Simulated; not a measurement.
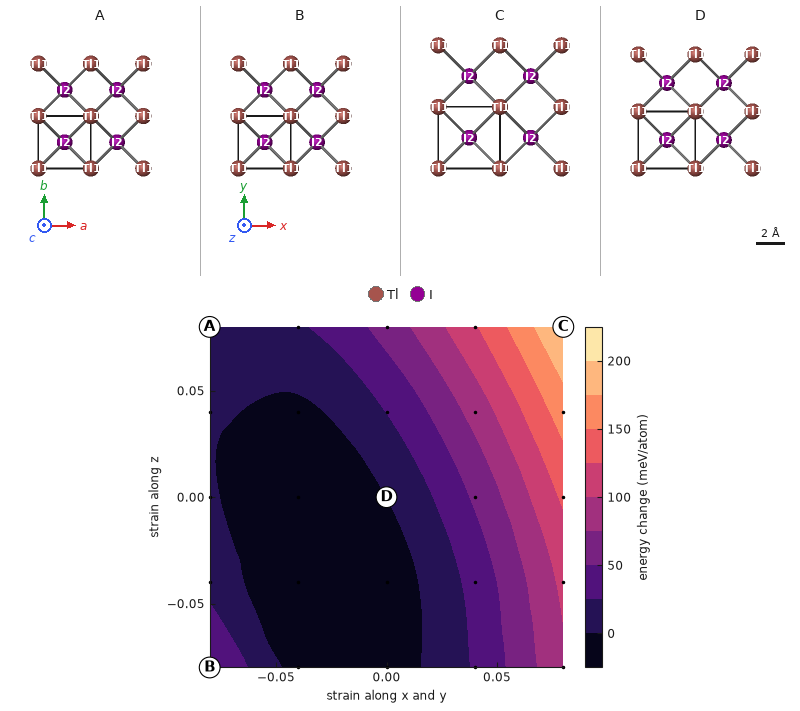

A scan of a crystal of TlI (Pm-3m): the cell is strained equally along x and y and separately along z, with the atoms kept at their fractional coordinates. x, y and z are the Cartesian axes of the input. The map is interpolated between the computed points (dots). The lettered frames are marked on it. Style: ball-and-stick. Shown: the cell of the calculation, repeated 2 × 2 × 2 with one cell outlined, along the c axis.

The calculation used DFT LDA, scalar-relativistic, plane waves, PAW. Settings: plane-wave cutoff 420 eV; k-point mesh 6 × 6 × 6; occupations gaussian; smearing width 0.05 eV; no spin polarisation. Energies (free energies at the smearing named) are counted from the cell as listed in its source, which wasn't relaxed.

### Where is the lowest point of the map, and what else does it tell?

In pairs of (strain along x and y; strain along z): the lowest computed point lies at (−0.040, −0.040) (−23.3 meV/atom), the highest at (0.080, 0.080) (201.3 meV/atom). The valley is tilted: raising the in-plane strain is made harder by raising the strain along z. Over the ranges scanned the energy rises more along the first axis, the in-plane strain. The pressure runs from −4.0 GPa at (0.080, 0.080) to 6.4 GPa at (−0.080, −0.080). The frames lie at A (−0.080, 0.080): 22.2 meV/atom, B (−0.080, −0.080): 56.0 meV/atom, C (0.080, 0.080): 201.3 meV/atom, D (0.000, 0.000): 0.0 meV/atom.

The computed points:

Rows: strain along x and y; columns: strain along z; values in meV/atom.

```
        −0.080  −0.040  0.000  0.040  0.080
−0.080    56.0    18.6    3.0    5.2   22.2
−0.040    −7.0   −23.3  −21.5   −5.2   22.8
 0.000   −10.6   −13.2    0.0   25.3   60.1
 0.040    27.8    33.6   53.5   83.9  122.4
 0.080    95.4   105.6  129.0  161.7  201.3
```

Run times: 25 of the runs behind this (LDA single point; inputs of 2 atoms) took 1.4 to 4 s of wall time each (median 3.3 s), on one thread of virtual AMD Turin (Zen 5), where recorded. Some hosts were shared, and the program was a development build.
